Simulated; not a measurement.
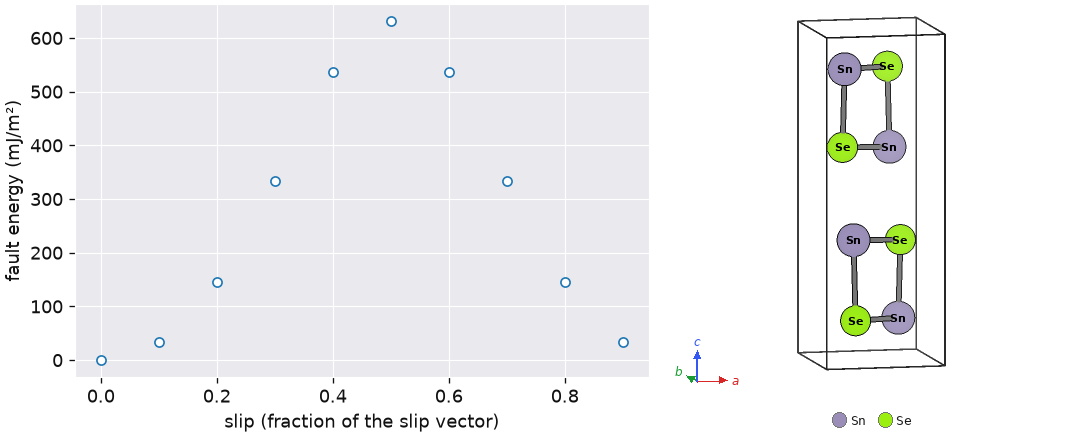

The plot gives the computed fault energy against slip for SnSe, space group Pnma (No. 62). The cell is drawn beside the plot.

Starting cell:
```
CELL_PARAMETERS angstrom
0.00000 -4.16723 0.00000
0.00000 0.00000 -4.38840
11.48362 0.00000 0.00000
ATOMIC_POSITIONS crystal
Sn 0.75000 0.90394 0.61766
Sn 0.25000 0.09606 0.38234
Sn 0.25000 0.40394 0.88234
Sn 0.75000 0.59606 0.11766
Se 0.75000 0.52301 0.35699
Se 0.25000 0.47699 0.64301
Se 0.25000 0.02301 0.14301
Se 0.75000 0.97699 0.85699
```

Method: rigid slide of a crystal across a plane by tilting cell vector c, one fault a cell, unrelaxed, by plane-wave density functional theory with PAW datasets, free energies less that of the undisturbed cell; scalar-relativistic. Level: PBE with D3(BJ), no spin polarisation.

```
          setting                                       value
      wave cutoff                                      420 eV
           k mesh                                       8×8×3
      occupations                                    Gaussian
   smearing width                                     0.05 eV
          k shift                      (0, 0, 0) (mesh steps)
            start                                     relaxed
height of the cut               0 (fraction of cell vector c)
      slip vector  (1, 0) (multiples of cell vectors a and b)
```

The points at slip 0.6, 0.7, 0.8 and 0.9 follow from computed ones by symmetry.

From this curve and the settings, what does the calculation give for the shear traction and gap on the k mesh at the same points?

The shear traction goes from 0.00 GPa at slip 0.0 to −1.66 GPa at 0.9, not monotonically, with a high of 5.09 GPa at 0.3 and a low of −5.09 GPa at 0.7. The gap on the k mesh stays open and runs from 0.572 eV at slip 0.0 to 0.614 eV at 0.9, with its largest value, 0.614 eV, at 0.1, with its least value, 0.035 eV, at 0.5.

```
slip (fraction of the slip vector)  shear traction (GPa)  gap on the k mesh (eV)
                               0.0                  0.00                   0.572
                               0.1                  1.66                   0.614
                               0.2                  3.72                   0.543
                               0.3                  5.09                   0.371
                               0.4                  4.09                   0.210
                               0.5                  0.05                   0.035
                               0.6                 -4.09                   0.210
                               0.7                 -5.09                   0.371
                               0.8                 -3.72                   0.543
                               0.9                 -1.66                   0.614
```

Note: odd k mesh can miss points on the zone edge.

Time and hardware: 6 of the runs behind this (PBE+D3(BJ) single point; inputs of 8 atoms) took 49 to 91 s of wall time each (median 74 s), on 2 threads of Intel Xeon at 2.5 GHz (Skylake/Cascade Lake). Launch command: `dft run input.yaml --threads 2 --pin off --max-ram 5120MiB --backend cpu --events-out ev --progress --plain --runs-dir out`. The hosts were shared, so the times are rough. The program was a development build.
